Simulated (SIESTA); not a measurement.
## HfO2: 7 runs along one coordinate

System: HfO2 (P2₁2₁2, 12 atoms in the cell).
Method: Kohn-Sham DFT of a periodic cell, LDA, PseudoDojo 0.4 standard, converted to PSML, no spin polarisation (SIESTA 5.4.2).

The 7 runs differ only in the geometry, by an even scaling of the cell at fixed fractional positions. The structure derives from a Materials Project entry.

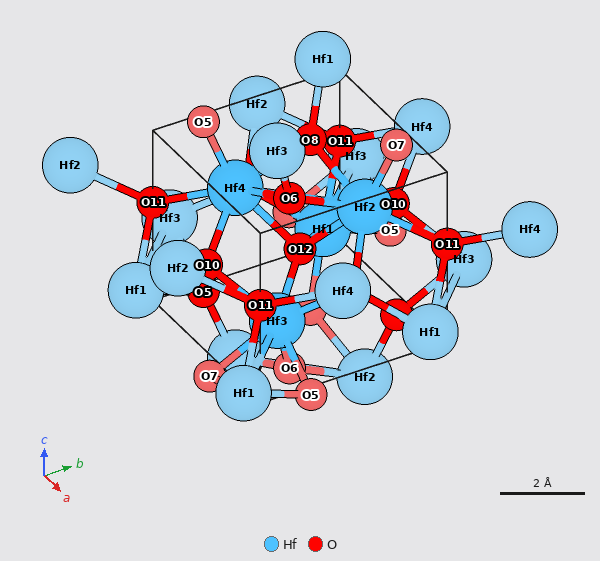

Figure 1. The structure of run 4 (ball-and-stick view of the cell of the calculation, seen at an oblique angle; neighbours outside the cell are drawn fainter; atoms are numbered from 1 in the order of the input). An atom can appear more than once, as a periodic image.

**Input of run 4**
```
SystemName                      HfO2
SystemLabel                     HfO2
NumberOfSpecies                 2
NumberOfAtoms                   12
%block ChemicalSpeciesLabel
  1  72 Hf
  2   8 O
%endblock ChemicalSpeciesLabel

LatticeConstant                 1.0 Ang
%block LatticeVectors
     5.0803194000     0.0000000000     0.0000000000
     0.0000000000     5.1648674500     0.0000000000
     0.0000000000     0.0000000000     4.8908836500
%endblock LatticeVectors
AtomicCoordinatesFormat         Fractional
%block AtomicCoordinatesAndAtomicSpecies
     0.2225908200     0.7817995800     0.2720679400  1  Hf
     0.7225908200     0.7182004200     0.7279320600  1  Hf
     0.7774091800     0.2182004200     0.2720679400  1  Hf
     0.2774091800     0.2817995800     0.7279320600  1  Hf
     0.1868153200     0.1636487800     0.1045346200  2  O
     0.6868153200     0.3363512200     0.8954653800  2  O
     0.8131846800     0.8363512200     0.1045346200  2  O
     0.3131846800     0.6636487800     0.8954653800  2  O
     0.0000000000     0.5000000000     0.4890544500  2  O
     0.5000000000     0.0000000000     0.5109455500  2  O
     0.0000000000     0.0000000000     0.5756249900  2  O
     0.5000000000     0.5000000000     0.4243750100  2  O
%endblock AtomicCoordinatesAndAtomicSpecies

%block kgrid.MonkhorstPack
    4   0   0  0.0
    0   4   0  0.0
    0   0   4  0.0
%endblock kgrid.MonkhorstPack
XC.Functional                   LDA
XC.Authors                      PW92
PAO.BasisSize                   DZP
PAO.EnergyShift                 0.003 Ry
Mesh.Cutoff                     800 Ry
OccupationFunction              FD
ElectronicTemperature           0.05 eV
MaxSCFIterations                120
SCF.MustConverge                false
SCF.Mixer.Method                Pulay
SCF.Mixer.Weight                0.25
SCF.Mixer.History               8
SCF.DM.Tolerance                5.0e-05
SCF.H.Tolerance                 1.0e-03 eV
WriteForces                     true
Charge.Mulliken                 end
%block PAO.Basis
  Hf 5
  n=5 0 2
    3.241 0.000
  n=6 0 2
    8.098 0.000
  n=5 1 2
    3.929 0.000
  n=6 1 1
    8.098
  n=5 2 2
    7.811 0.000
%endblock PAO.Basis
```

Command:
```bash
siesta HfO2.fdf > HfO2.out 2>&1
```

Lattice vectors (Å) and fractional positions of run 4:
```
   5.080319    0.000000    0.000000
   0.000000    5.164867    0.000000
   0.000000    0.000000    4.890884
Hf  0.222591  0.781800  0.272068
Hf  0.722591  0.718200  0.727932
Hf  0.777409  0.218200  0.272068
Hf  0.277409  0.281800  0.727932
O   0.186815  0.163649  0.104535
O   0.686815  0.336351  0.895465
O   0.813185  0.836351  0.104535
O   0.313185  0.663649  0.895465
O   0.000000  0.500000  0.489054
O   0.500000  0.000000  0.510946
O   0.000000  0.000000  0.575625
O   0.500000  0.500000  0.424375
```

Run 3 differs from it as follows:
```diff
-     5.0803194000     0.0000000000     0.0000000000
-     0.0000000000     5.1648674500     0.0000000000
-     0.0000000000     0.0000000000     4.8908836500
+     5.0462222693     0.0000000000     0.0000000000
+     0.0000000000     5.1302028656     0.0000000000
+     0.0000000000     0.0000000000     4.8580579385
```

**Results, with one run withheld**

| run | volume per atom (Å³) | free energy per atom, from the lowest run given (meV) | pressure (GPa) | gap on the mesh (eV) |
| --- | --- | --- | --- | --- |
| 1 | 10.053 | 18.76 | 14.50 | 3.64 |
| 2 | 10.267 | 4.09 | 7.61 | 3.59 |
| 3 | 10.481 | ? | ? | ? |
| 4 | 10.694 | 0.00 | −4.11 | 3.48 |
| 5 | 10.908 | 8.88 | −9.09 | 3.43 |
| 6 | 11.122 | 24.07 | −13.56 | 3.38 |
| 7 | 11.336 | 44.93 | −17.59 | 3.33 |

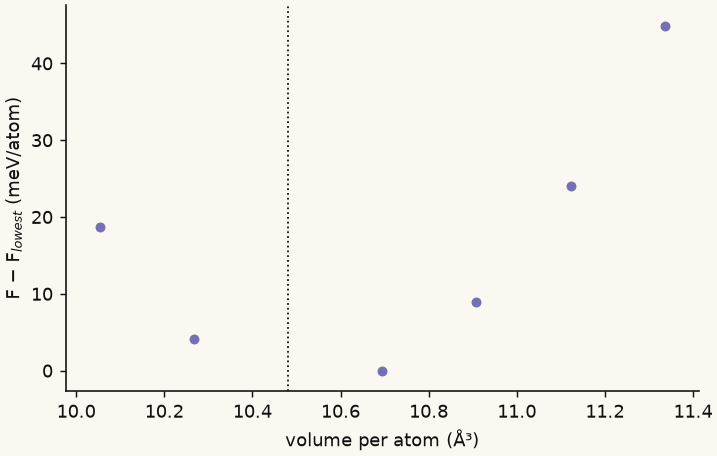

Figure 2. Free energy per atom of the runs given; the dotted line marks run 3.

Fit the runs given and predict run 3.

A cubic polynomial in V^(−2/3) (the Birch–Murnaghan form), fitted to the 6 runs given, misses them by under 0.01 meV per atom. With x = V^(−2/3) − 0.20576 Å⁻², it reads F = 0.54939 − 2244 x + 4.7671e+05 x² + 3.6851e+05 x³ (meV per atom). At run 3 it gives −1.86 meV per atom, and the run itself gives −1.86. The slope of the fit gives a pressure −dF/dV of 1.42 GPa there, and the run prints 1.44 GPa. The fit has its minimum at 10.533 Å³ per atom, where V d²F/dV² gives 281 GPa. Cell shape and fractional positions are held, so this is the stiffness under even scaling; the relaxed bulk modulus wasn't computed. The gap on the mesh goes, without turning, from 3.64 eV in run 1 to 3.33 eV in run 7; run 3 has 3.54 eV. These are gaps of this functional on this mesh, which can miss the band edges; they aren't the measured gap.

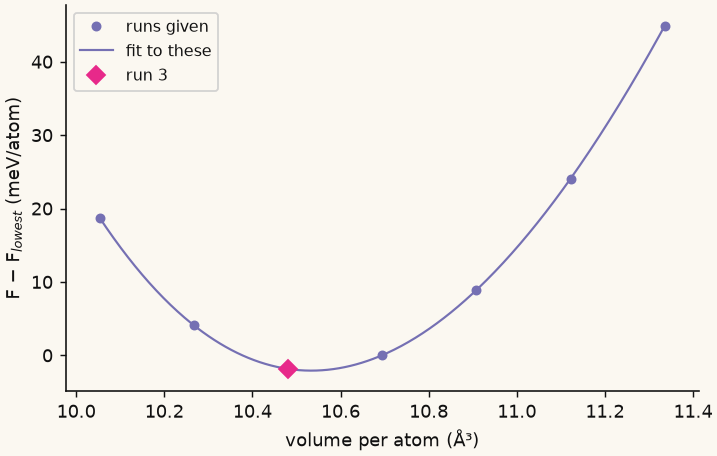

Figure 3. The fit and the withheld run.

**Some lines of the output (run 3)**
```
[...]
outcell: Cell volume (Ang**3)        :    125.7661
stepf: Fermi-Dirac step function
siesta: Etot    =     -9730.890053
siesta: FreeEng =     -9730.890053
        iscf     Eharris(eV)        E_KS(eV)     FreeEng(eV)     dDmax    Ef(eV) dHmax(eV)
siesta: E_KS(eV) =            -9759.6137
siesta: E_KS - E_eggbox =     -9759.6137
siesta: Etot    =     -9759.613686
siesta: FreeEng =     -9759.613686
siesta:         Fermi =      -5.957267
siesta: Cell volume =        125.766103 Ang**3
    Orbital volume contribution        =           8.336090 eV
```

Notes: Points of doubt noted for this run: mulliken charges mean little with such far-reaching orbitals. Spin–orbit coupling is left out, which matters for Hf. With a small basis of atomic orbitals these values can differ much from converged plane-wave results.

Time and hardware: 6 of the runs behind this (LDA single point; inputs of 12 atoms) needed 4.3 to 4.8 min of wall time each (median 4.6 min), on one thread of Arm Neoverse V1. Launch command of the longest: `siesta < HfO2.fdf > HfO2.out 2>&1`. The hosts were shared with other jobs, which can slow a run.
